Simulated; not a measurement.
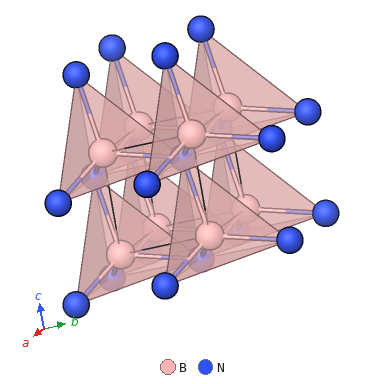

System: BN, space group F-43m (No. 216). The picture shows the cell.

Starting cell:
```
CELL_PARAMETERS angstrom
0.00000 1.81300 1.81300
1.81300 0.00000 1.81300
1.81300 1.81300 0.00000
ATOMIC_POSITIONS crystal
B 0.00000 0.00000 0.00000
N 0.75000 0.75000 0.75000
```

How it was computed, with an electronic-structure code: all atoms of one element of a crystal moved along a line, all else fixed, by plane-wave density functional theory with PAW datasets, free energies less that of the undisturbed cell; scalar-relativistic. Level: PBEsol, no spin polarisation.

- wave cutoff: 420 eV
- k mesh: 12×12×12
- occupations: Gaussian
- smearing width: 0.05 eV
- k shift: (0, 0, 0) (mesh steps)
- start: as given
- moved element: N
- direction: (0.5774, −0.5774, −0.5774) (Cartesian unit vector)

Predict the energy change and force along the direction (sum over moved atoms) against displacement. The displacement takes the values −0.1000, −0.0750, −0.0500, −0.0250, 0.0000, 0.0250, 0.0500, 0.0750, 0.0875, 0.1000 Å.

The energy rises on both sides of the starting structure, which is therefore the lowest of these points. The energy change is 0.0999 eV/cell at displacement −0.1000 Å and 0.1363 eV/cell at 0.1000 Å; the lowest computed point is at displacement 0.0000 Å (0.0000 eV/cell), in a single well. The force along the direction (sum over moved atoms) falls from 1.82 eV/Å at displacement −0.1000 Å to −2.91 eV/Å at 0.1000 Å, and changes sign near 0.000 Å. The harmonic force constant k (E = k x²/2 near the start) is 23.6 eV/Å².

```csv
displacement (Å),energy change (eV/cell),force along the direction (sum over moved atoms) (eV/Å)
-0.1000,0.0999,1.82
-0.0750,0.0587,1.46
-0.0500,0.0272,1.04
-0.0250,0.0071,0.56
0.0000,0.0000,0.00
0.0250,0.0076,-0.62
0.0500,0.0317,-1.32
0.0750,0.0740,-2.08
0.0875,0.1025,-2.49
0.1000,0.1363,-2.91
```

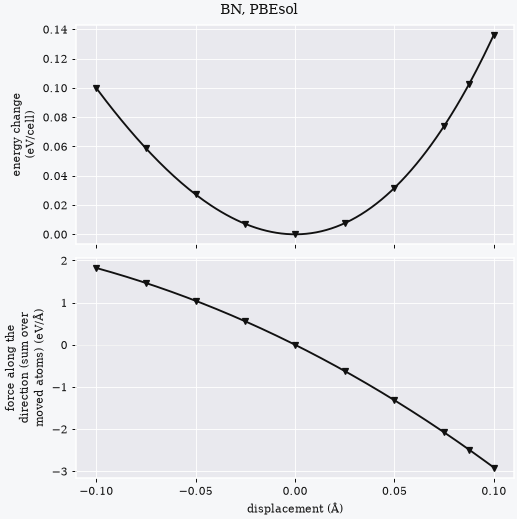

Keep in mind: reference crystal is not relaxed.

Run times: 10 of the runs behind this (PBEsol single point; inputs of 2 atoms) took 0.7 to 1.4 s of wall time each (median 1 s), on one thread of Intel Xeon 6975P-C (Granite Rapids). Launch command: `dft run input.yaml --threads 1 --pin off --max-ram 2560MiB --backend cpu --events-out ev --progress --plain --runs-dir out`. The hosts were shared with other jobs. The program was a development build.
